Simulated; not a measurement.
Consider ZrS3.

Input file:

```
crystal:
  lattice:
    - [5.0934530501, 0.0, 0.022083245]
    - [0.0, 3.6106282899, 0.0]
    - [-1.1298119935, 0.0, 8.8221766275]
  atoms:
    - { symbol: Zr, position: [0.2833485086, 0.75, 0.6562232889] }
    - { symbol: Zr, position: [0.7166514914, 0.25, 0.3437767111] }
    - { symbol: S, position: [0.8786793497, 0.75, 0.1643945237] }
    - { symbol: S, position: [0.1213206503, 0.25, 0.8356054763] }
    - { symbol: S, position: [0.2376737081, 0.25, 0.4440269841] }
    - { symbol: S, position: [0.7623262919, 0.75, 0.5559730159] }
    - { symbol: S, position: [0.5290910574, 0.25, 0.8305632225] }
    - { symbol: S, position: [0.4709089426, 0.75, 0.1694367775] }
kpoints:
  mp_grid: { grid: [4, 6, 4] }
hamiltonian:
  xc: r2scan
  dispersion: rvv10
scf:
  occupations: { method: fermi_dirac, width: 0.02 }
relax:
  f_tol: 0.005
  cell: {}
output:
  write_density: true
  write_potential: true
  elf: true
  volumetric_format: npy
```

Launched as:

```sh
dft run input.yaml --threads 4 --pin off --max-ram 5529MiB --backend cpu --events-out ev --progress --plain --runs-dir out
```

Below, planes, directions and counts refer to the conventional cell (a = 5.15 Å, b = 3.64 Å, c = 9.01 Å, α = 90.00°, β = 97.40°, γ = 90.00°).

The fields are those of the run's last geometry, not of the input's.

Space group P2₁/m; a structure from a database of computed crystals, not necessarily the ambient phase; started from the database structure prototype, which need not be the ambient phase.

The calculation used DFT, r2SCAN+rVV10, plane waves, PAW.

Question: What will maps of the valence pseudo-density and electron localisation function show?

Answer: S–S (2.07 Å): the density is about 0.95 e/Å³ at the midpoint; the ELF peaks at about 0.75 between the atoms (a shared electron pair).
Zr–S (2.72 Å): ρ is about 0.32 e/Å³ halfway; the ELF peaks at about 0.90 in the valence shell of S, 0.9 Å from its nucleus, and is about 0.40 at the midpoint.

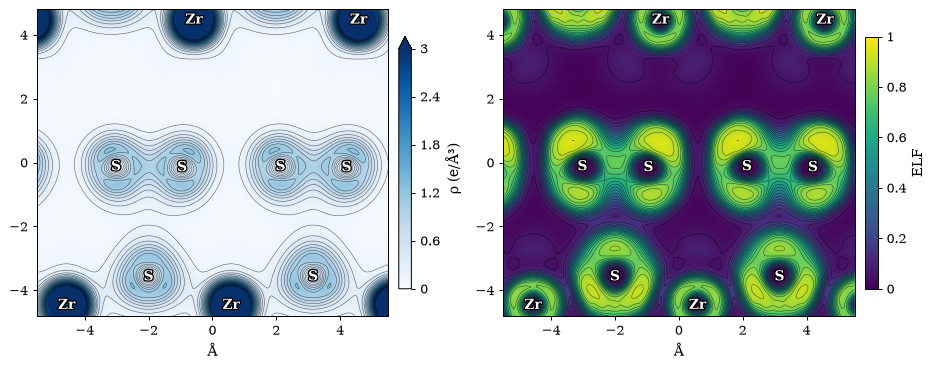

Computed valence pseudo-density and electron localisation function on the (010) plane of the conventional cell, in this order. 

In a PAW calculation such maps are meaningful between the atoms, not at the nuclei.

Time and hardware: the r2SCAN+rVV10 relaxation behind this (8 atoms in its input) needed 86 s (wall time) on 4 threads of Arm Neoverse V1, with a peak memory of 1.1 GiB. The host was shared, and the program was a development build.
